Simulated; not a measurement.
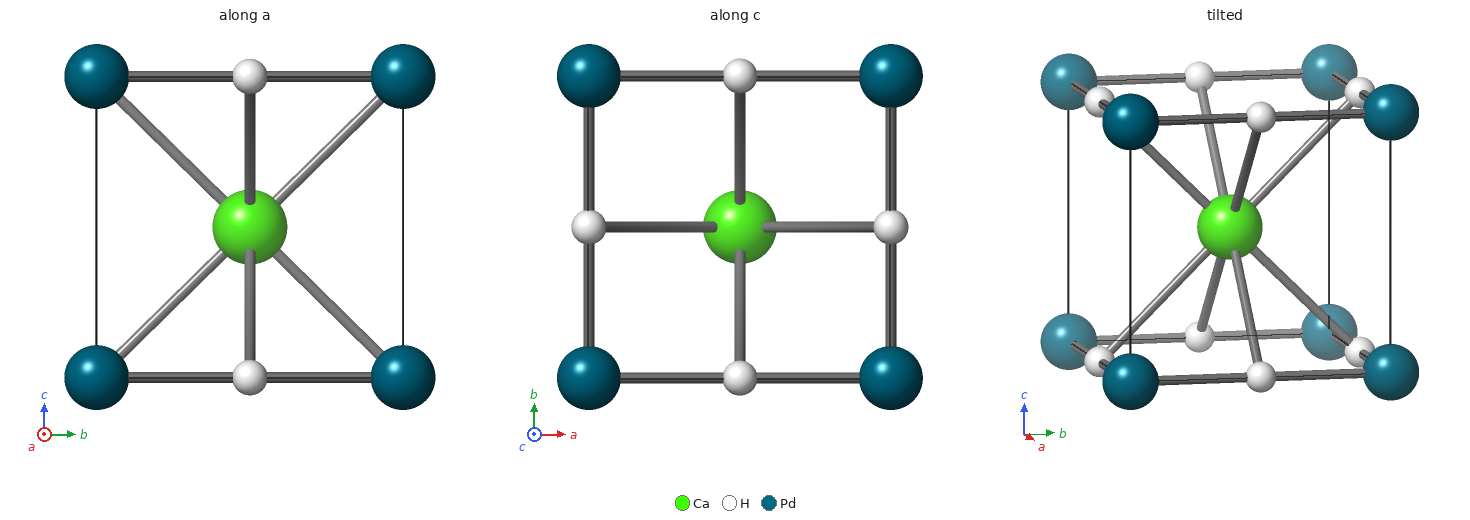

Drawn in the ball-and-stick manner and seen along the a axis, along the c axis and slightly off an axis. The parallelepiped is the conventional unit cell.

Unit-cell dimensions: a = 3.615 Å, b = 3.615 Å, c = 3.553 Å, α = 90.00°, β = 90.00°, γ = 90.00°.

Connected in the drawing: Ca–H up to 2.79 Å, H–Pd up to 2.28 Å (cut-off distances).

Find the formula by counting the atoms in the cell.

Answer. CaH2Pd. The cell holds 1 Ca, 2 H, 1 Pd, counting shared atoms by their share.

Which space group does it belong to?

Answer. P4/mmm (No. 123), with Ca on 1d, H on 2f and Pd on 1a.

What are the neighbours of Ca?

Answer. Eight H in a distorted cubic arrangement at about 2.5 Å.

Is the bonded network molecular, chain-like, layered or three-dimensional?

Answer. The bonds build a three-dimensional framework.

It goes back to a structure listed in the Materials Project. The cell was then strained or its atoms displaced on purpose. It was run through an electronic-structure code as a DFT input.

At this level of theory the cell isn't at rest (compressed, at 6 GPa), so its distances can differ from those at equilibrium, the more so the softer the solid.

Timing: the PBE single point behind this (4 atoms in its input) took 20 s of wall time on one thread (processor not recorded). The command was `dft run input.yaml --threads 1 --pin off --max-ram 1331MiB --backend cpu --events-out ev --progress --plain --runs-dir out`. The program was a development build.
